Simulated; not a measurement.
Given this structure:

```
CELL_PARAMETERS angstrom
6.19515 0.00000 0.00000
0.00000 3.57677 0.00000
-0.51606 0.00000 8.76127
ATOMIC_POSITIONS crystal
Hf 0.44099 0.50000 0.29165
Hf 0.13543 0.50000 0.62498
Hf 0.32986 0.00000 0.95832
O 0.30904 0.00000 0.70832
O 0.42017 0.50000 0.04165
O 0.11460 0.50000 0.37498
O 0.26739 0.00000 0.20832
O 0.46182 0.50000 0.54165
O 0.15625 0.50000 0.87498
Hf 0.94099 0.00000 0.29165
Hf 0.63543 0.00000 0.62498
Hf 0.82986 0.50000 0.95832
O 0.80904 0.50000 0.70832
O 0.92017 0.00000 0.04165
O 0.61460 0.00000 0.37498
O 0.76739 0.50000 0.20832
O 0.96182 0.00000 0.54165
O 0.65625 0.00000 0.87498
```

Work out the structure from the coordinates.

The solid is HfO2. The lattice is base-centred monoclinic and the space group Cm (No. 8). One cell contains 6 Hf, 12 O, 18 atoms in all. Around each Hf lie eight O in a distorted cubic arrangement at 2.00 to 2.68 Å. Each O has four Hf in a distorted tetrahedral arrangement at 2.00 to 2.68 Å. Some metal-metal contacts may not be counted. The bonds build a three-dimensional framework.

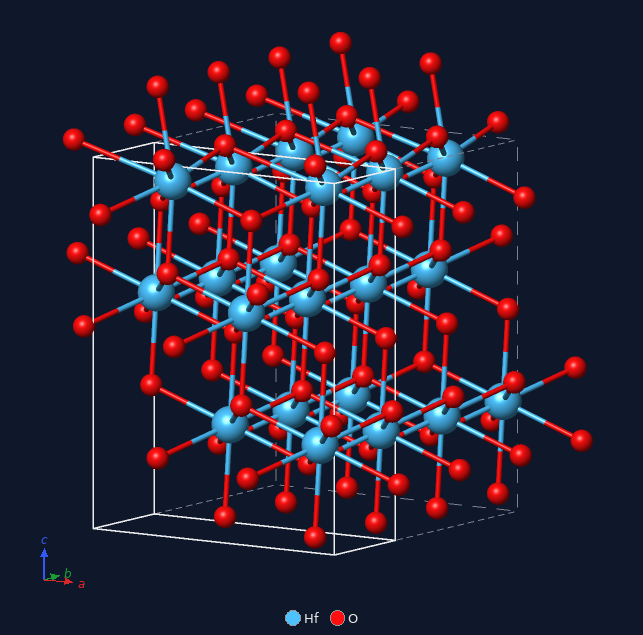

The crystal in a ball-and-stick representation, seen slightly off an axis. The structure is repeated 1×3×1 times; solid lines mark one conventional unit cell. Some neighbours outside the box are added.

The structure was taken from a structure as deposited in the Crystallography Open Database. The cell was then strained or its atoms displaced on purpose. It went into a calculation with the program.

At this level of theory the run's own cell isn't at rest (compressed, at 5 GPa and forces up to 4.3 eV/Å), so its distances can differ from those at equilibrium, the more so the softer the solid.

Timing: the r2SCAN single point behind this (9 atoms in its input) took 34 s on 2 threads of Intel Xeon at 2.7 GHz, with a peak memory of 0.74 GiB. Command: `dft run input.yaml --threads 2 --pin off --max-ram 5120MiB --backend cpu --events-out ev --progress --plain --runs-dir out`. The host was shared, so the time is rough. The program was a development build.
